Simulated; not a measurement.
HBr

The calculation's input:

```
crystal:
  lattice:
    - [3.06, -2.72, 0.0]
    - [3.06, 2.72, 0.0]
    - [0.0, 0.0, 5.614]
  atoms:
    - { symbol: H, position: [0.925, 0.075, 0.821] }
    - { symbol: H, position: [0.075, 0.925, 0.321] }
    - { symbol: Br, position: [0.6519607843, 0.1519607843, 0.0] }
    - { symbol: Br, position: [0.25, 0.75, 0.5] }
basis:
  ecutwfc: 420
kpoints:
  mp_grid: { grid: [6, 6, 4] }
hamiltonian:
  xc: pbesol
scf:
  occupations: { method: gaussian, width: 0.05 }
output:
  forces: true
  stress: true
  eigenvalues: true
  write_density: true
  write_potential: true
  elf: true
  volumetric_format: npy
```

Launched as:

```sh
dft run input.yaml --threads 1 --pin off --max-ram 2560MiB --backend cpu --events-out ev --progress --plain --runs-dir out
```

Below, planes, directions and counts refer to the conventional cell (a = 4.09 Å, b = 4.09 Å, c = 5.61 Å, α = 90.00°, β = 90.00°, γ = 96.73°).

Space group P1; changed on purpose from its base cell (atom 3 (Br) moved by (-0.600, +0.000) A along x and y); not relaxed (largest force 1.8 eV/Å).

These are results of DFT PBEsol, scalar-relativistic, plane waves, PAW, not measurements.

### What can the converged valence pseudo-density and electron localisation function tell about the bonding?

Br–H (1.38 Å): ρ at the midpoint is about 1.4 e/Å³; the ELF climbs to about 1 towards the hydrogen, as it does in any bond to H; an ordinary covalent bond to hydrogen.

### Does the calculation make it a metal, or give it a gap?

It is gapped, with a Kohn–Sham gap of 4.1 eV at the computed k-points (the band edges may lie off the mesh, which would make the gap smaller).

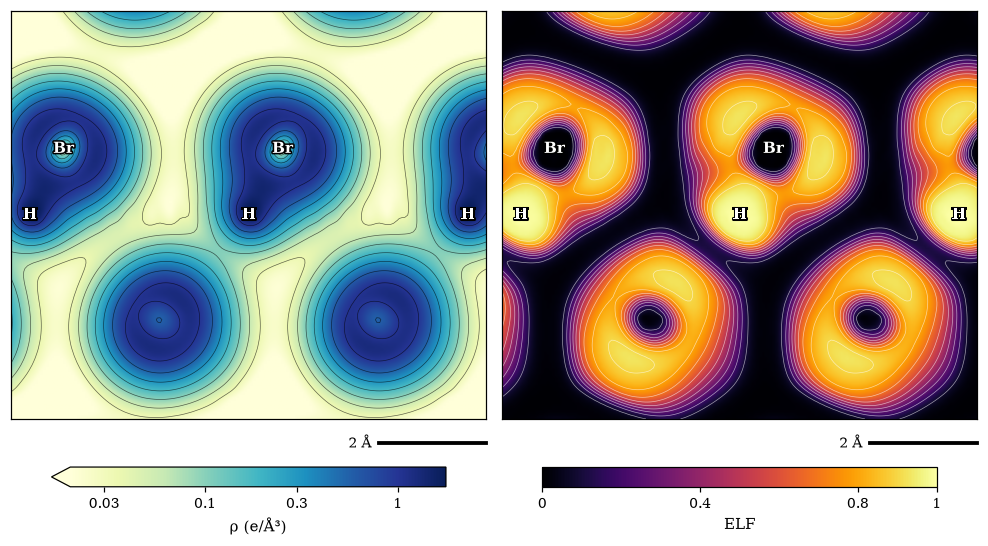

Computed valence pseudo-density and electron localisation function on the (011) plane of the conventional cell, in this order. Atoms just off the plane (Br, 0.3 Å away) can leave unmarked features too.

In a PAW calculation such maps are meaningful between the atoms, not at the nuclei.

Cost: the PBEsol single point behind this (4 atoms in its input) needed 12 s of wall time on one thread of Arm Neoverse V1, with a peak memory of 0.38 GiB. The host was shared with other jobs. The program was a development build.
